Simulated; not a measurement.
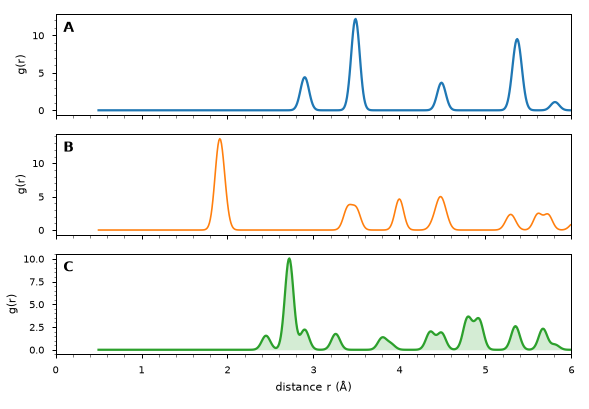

Calculated partial radial distribution functions of GeO2, each distance broadened by a Gaussian of σ = 0.05 Å. It is based on a calculation's input that goes back to an entry of the Crystallography Open Database (an earlier step may have relaxed or displaced it).

```xyz
6
Lattice="4.4876 0.0000 0.0000 0.0000 4.4876 0.0000 0.0000 0.0000 2.9049" Properties=species:S:1:pos:R:3 pbc="T T T"
Ge    0.0000    0.0000    0.0000
Ge    2.2438    2.2438    1.4525
O     1.3783    1.3783    0.0000
O     0.8655    3.6221    1.4525
O     3.1093    3.1093    0.0000
O     3.6221    0.8655    1.4525
```

Q: Assign each lettered curve to its atom pair.

A: panel A is Ge–Ge (first distance 2.90 Å); panel B is Ge–O (first distance 1.90 Å); panel C is O–O (first distance 2.45 Å).

Q: Give the first two coordination shells of each pair (distances closer than 0.12 Å counted as one shell; neighbours averaged over all atoms of the first element).

A:
| pair | first shell (Å) | neighbours in it | second shell (Å) | neighbours in the second |
| --- | --- | --- | --- | --- |
| Ge–Ge | 2.90 | 2 Ge per Ge | 3.49 | 8 |
| Ge–O | 1.90–1.95 | 6 O per Ge | 3.40–3.50 | 8 |
| O–O | 2.45 | 1 O per O | 2.72 | 8 |

Run time: a run of the PBE single point behind this (6 atoms in its input) took 24 s (wall time) on 2 threads of Intel Xeon 6975P-C (Granite Rapids), with a peak memory of 0.54 GiB. The command was `dft run input.yaml --threads 2 --pin off --max-ram 6144MiB --backend cpu --events-out ev --progress --plain --runs-dir out`. The host was shared, so the time is rough. The program was a development build.
